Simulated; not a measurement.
**A series of single points on HfO$_{2}$**

System: HfO$_{2}$ (3 atoms in the cell).
Method: DFT r2SCAN, scalar-relativistic, plane waves, PAW, no spin polarisation.

The 9 runs differ only in the geometry, by a shift of atoms along one path in a fixed cell. The shift s is measured from run 5: O3 moves along the Cartesian direction (−0.58, −0.58, −0.58), and O2 with it in fixed proportion. The structure derives from an entry of the Crystallography Open Database.

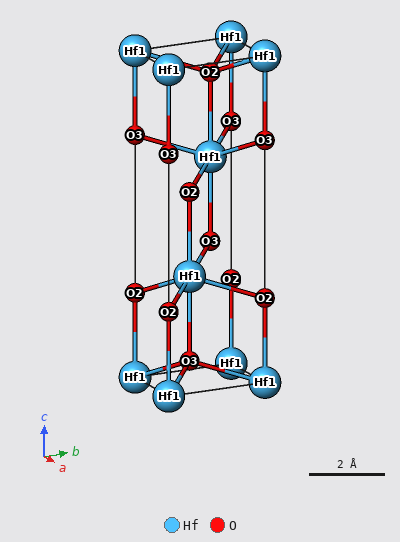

Figure 1. The structure of run 5 (ball-and-stick view of the cell 3 times as large as that of the calculation, set on its symmetry axes, seen slightly off an axis; atoms are numbered from 1 in the order of the input). An atom can appear more than once, as a periodic image.

**Input of run 5**
```yaml
crystal:
  lattice:
    - [0.0, 2.5575, 2.5575]
    - [2.5575, 0.0, 2.5575]
    - [2.5575, 2.5575, 0.0]
  atoms:
    - { symbol: Hf, position: [0.0, 0.0, 0.0] }
    - { symbol: O, position: [0.2584655465, 0.2584655465, 0.2584655465] }
    - { symbol: O, position: [0.7415344535, 0.7415344535, 0.7415344535] }
basis:
  ecutwfc: 500
kpoints:
  mp_grid: { grid: [8, 8, 8] }
hamiltonian:
  xc: r2scan
scf:
  occupations: { method: gaussian, width: 0.05 }
output:
  forces: true
  stress: true
  eigenvalues: true
```

Command:
```bash
dft run input.yaml --threads 2 --pin off --max-ram 5120MiB --backend cpu --events-out ev --progress --plain --runs-dir out
```

Lattice vectors (Å) and fractional positions of run 5:
```
   0.000000    2.557500    2.557500
   2.557500    0.000000    2.557500
   2.557500    2.557500    0.000000
Hf  0.000000  0.000000  0.000000
O   0.258466  0.258466  0.258466
O   0.741534  0.741534  0.741534
```

Run 2 differs from it as follows:
```diff
-    - { symbol: O, position: [0.2584655465, 0.2584655465, 0.2584655465] }
-    - { symbol: O, position: [0.7415344535, 0.7415344535, 0.7415344535] }
+    - { symbol: O, position: [0.2246033606, 0.2246033606, 0.2246033606] }
+    - { symbol: O, position: [0.7753966394, 0.7753966394, 0.7753966394] }
```

**Results, with one run withheld**

| run | shift s of O3 (Å) | free energy per atom, from the lowest run given (meV) | pressure (GPa) | gap on the mesh (eV) | force along the path (eV/Å) |
| --- | --- | --- | --- | --- | --- |
| 1 | −0.3750 | 694.49 | 16.20 | 3.81 | 16.443 |
| 2 | −0.3000 | ? | ? | ? | ? |
| 3 | −0.2250 | 126.53 | −3.07 | 4.24 | 6.800 |
| 4 | −0.1500 | 4.32 | −7.17 | 4.23 | 3.089 |
| 5 | 0.0000 | 0.00 | −7.33 | 4.24 | −2.570 |
| 6 | 0.0750 | 91.82 | −4.35 | 4.25 | −4.708 |
| 7 | 0.1500 | 232.21 | 0.10 | 4.07 | −6.459 |
| 8 | 0.1875 | 317.61 | 2.73 | 3.92 | −7.188 |
| 9 | 0.2250 | 411.47 | 5.57 | 3.76 | −7.811 |

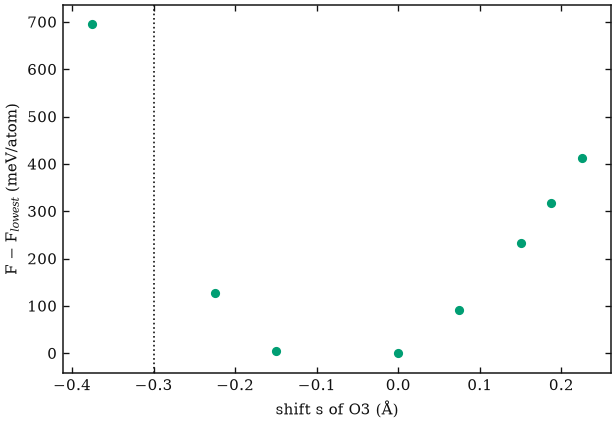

Figure 2. Free energy per atom of the runs given; the dotted line marks run 2.

Estimate the energy of run 2 from the others.

A cubic polynomial in the coordinate, fitted to the 8 runs given, misses them by at most 2.38 meV per atom. With x = s + 0.0141, it reads F = −13.559 + 733.86 x + 5582.3 x² − 5217.4 x³ (meV per atom). At run 2 it gives 354.85 meV per atom, and the run itself gives 350.29. The slope of the fit gives a force −dF/ds of 11.212 eV/Å along the path (summed over the atoms that move), and the printed forces give 11.228 eV/Å. The fit has its minimum at s = −0.0747 Å. The gap on the mesh lies between 3.76 eV (run 9) and 4.25 eV (run 6); run 2 has 4.11 eV. These are gaps of this functional on this mesh, which can miss the band edges; they aren't the measured gap.

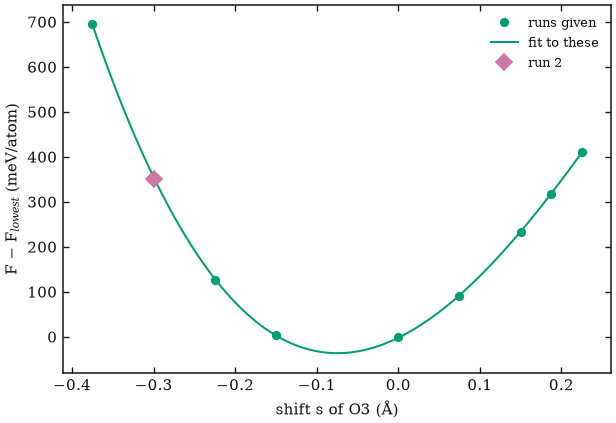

Figure 3. The fit and the withheld run.

**Output, shortened to warnings, some set-up lines, iterations and results (run 2)**
```
Basis set: ecut = 500 eV, 869 PW (Γ), exchange–correlation on 108×108×108 points (64 copies of the dense FFT grid, shifted against one another)
Symmetry: 12 space group operations
k-points: 65 of 512
Initial density: superposition of atomic densities (neutral atoms: chi_scale 0, normalization atom), corrected by the library's trained network
[...]
SCF iter   1: F=—  HF=-16874.948086 eV  |F-HF|=—  |Δ(HF+E_count)|=         —  Δρ=1.26e-2  dr2=5.40e-2  dr2_τ=2.40e-1  ethr=1.77e-3  ⟨swp⟩=4.8  Hψ=5481  notcnv=0
SCF iter   2: F=—  HF=-16875.011300 eV  |F-HF|=—  |Δ(HF+E_count)|=   6.32e-2  Δρ=7.61e-3  dr2=7.20e-3  dr2_τ=3.82e-3  ethr=1.42e-4  ⟨swp⟩=2.1  Hψ=3495  notcnv=0
SCF iter   3: F=—  HF=-16875.010615 eV  |F-HF|=—  |Δ(HF+E_count)|=   6.86e-4  Δρ=2.70e-3  dr2=1.40e-3  dr2_τ=1.94e-4  ethr=1.89e-5  ⟨swp⟩=2.0  Hψ=2703  notcnv=0
SCF iter   4: F=—  HF=-16875.010816 eV  |F-HF|=—  |Δ(HF+E_count)|=   2.01e-4  Δρ=1.55e-3  dr2=4.12e-4  dr2_τ=1.07e-4  ethr=3.69e-6  ⟨swp⟩=2.0  Hψ=2665  notcnv=0
SCF iter   5: F=—  HF=-16875.010686 eV  |F-HF|=—  |Δ(HF+E_count)|=   1.30e-4  Δρ=2.79e-4  dr2=1.94e-5  dr2_τ=2.32e-6  ethr=1.08e-6  ⟨swp⟩=2.3  Hψ=2654  notcnv=0
SCF iter   6: F=—  HF=-16875.010687 eV  |F-HF|=—  |Δ(HF+E_count)|=   1.07e-6  Δρ=8.18e-5  dr2=1.96e-6  dr2_τ=2.23e-7  ethr=5.11e-8  ⟨swp⟩=2.0  Hψ=2604  notcnv=0
SCF iter   7: F=—  HF=-16875.010687 eV  |F-HF|=—  |Δ(HF+E_count)|=   1.05e-7  Δρ=2.38e-5  dr2=1.37e-7  dr2_τ=9.31e-9  ethr=5.16e-9  ⟨swp⟩=2.0  Hψ=1883  notcnv=0
SCF iter   8: F=-16875.010687 eV  HF=-16875.010687 eV  |F-HF|=2.80e-10  |Δ(HF+E_count)|=   9.87e-9  Δρ=2.53e-6  dr2=1.48e-9  dr2_τ=1.71e-10  ethr=2.63e-10  ⟨swp⟩=4.0  Hψ=5400 …
SCF 1 converged in 8 iterations: F = -16875.010687 eV  dr2 = 1.48e-9
SCF converged after 8 iterations
Free energy (F): -16875.010687 eV
Harris-Foulkes:  -16875.010687 eV  (|F-HF|=2.80e-10)
Internal energy: -16875.010687 eV  (E = F + TS)
E sigma→0 (E₀):  -16875.010687 eV
Fermi energy:    17.350152 eV
--- Per-component energies (eV) ---
  E_band       = 5.594030
  E_kinetic    = 775.113402
  E_local      = -5867.484073  (includes V_loc(G=0)·N_el)
  E_nonlocal   = -1152.311033
  E_hartree    = 2688.428387
  E_xc         = -430.819758
  E_vxc        = -505.058329  (∫ρ·V_xc dr)
  E_paw        = -7271.117490  (= ΣΔE_a)
  E_vpaw       = 1350.868826  (= ΣTr[D̂ρ^β])
  E_aug_tail   = 0.001909  (compensation charges beyond the density's cutoff)
  E_vtau       = 27.606894  (kinetic-family band-sum trace: ∫τ·v_τ [+ j·A + Jᵃ·Aᵃ] dr)
  E_ewald      = -5617.079670
  E_core_change = 0.257640  (= ΣΔE_core)
  E_smearing   = -0.000000  (= −TS)
  E_closure    = -0.000000  (closes the sum)
  Σ components = -16875.010687   (vs F -16875.010687, Δ=0.00e0)
--- Forces (eV/Å), atoms counted from 1 ---
  atom   1  Hf    -0.00000000    -0.00000000    -0.00000000
  atom   2  O      3.24117883     3.24117883     3.24117883
  atom   3  O     -3.24117883    -3.24117883    -3.24117883
  max |Σ_I F_I| component: 0.00e0 eV/Å
--- Stress (GPa, compression-positive) ---
        4.482740       8.989972       8.989972
        8.989972       4.482740       8.989972
        8.989972       8.989972       4.482740
  P = ⅓ Tr σ = 4.4827 GPa (44.827 kbar)
```

Notes: Spin–orbit coupling is left out, which matters for Hf.

Run times: 9 timed runs behind this (r2SCAN single point; inputs of 3 atoms) took 2.3 to 3.6 s of wall time each (median 2.7 s), on 2 threads of virtual AMD Turin (Zen 5). The hosts were shared, so the times are rough. The program was a development build.
